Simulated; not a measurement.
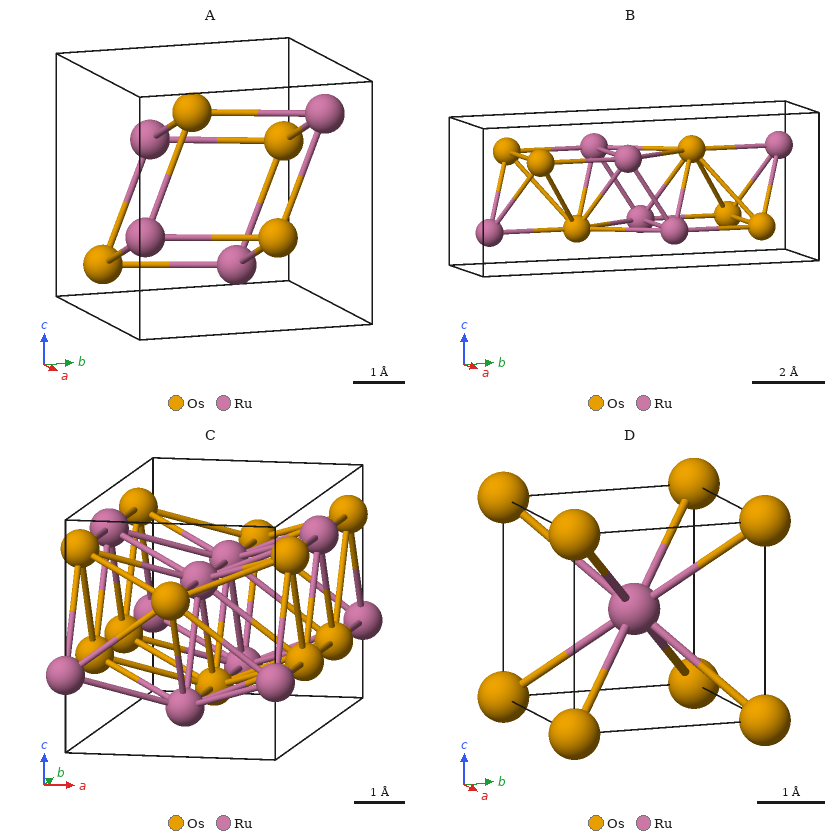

Four structures of OsRu, each relaxed to rest (conventional cells in solid outline, small ones repeated, each panel with its own scale). Method: DFT PBE, scalar-relativistic, plane waves, PAW, without spin polarisation.

**Give the type and space group of each panel.**

A: 8 atoms a cell on a primitive cubic lattice, P2_13; B: 8 atoms a cell on a base-centred orthorhombic lattice, Cmcm; C: 12 atoms a cell on a base-centred orthorhombic lattice, Amm2; D: caesium chloride (CsCl, B2) type, Pm-3m.

**Rank them by energy, lowest first.**

C, then B (+201 meV/atom), A (+430 meV/atom) and D (+763 meV/atom), energies at zero smearing.

**Collect the results in a table.**

| panel | structure | E − E(lowest) (meV/atom) | volume (Å³/atom) | gap (eV) |
| --- | --- | --- | --- | --- |
| C | Amm2 | 0 | 14.0 | metal |
| B | Cmcm | 201 | 14.2 | metal |
| A | P2_13 | 430 | 14.6 | metal |
| D | Pm-3m | 763 | 14.5 | metal |

Some of these may be structure types tried for this composition rather than known phases, and the most stable form need not be among them. Gaps are taken on the k-mesh or band path of each run.

Cost: 4 timed runs behind this (PBE cell relaxation; inputs of 2 to 8 atoms) took 14 s to 5.8 min of wall time each, on one thread of various Arm Neoverse and Intel Xeon processors. The hosts were shared, so the times are rough. The program was a development build.
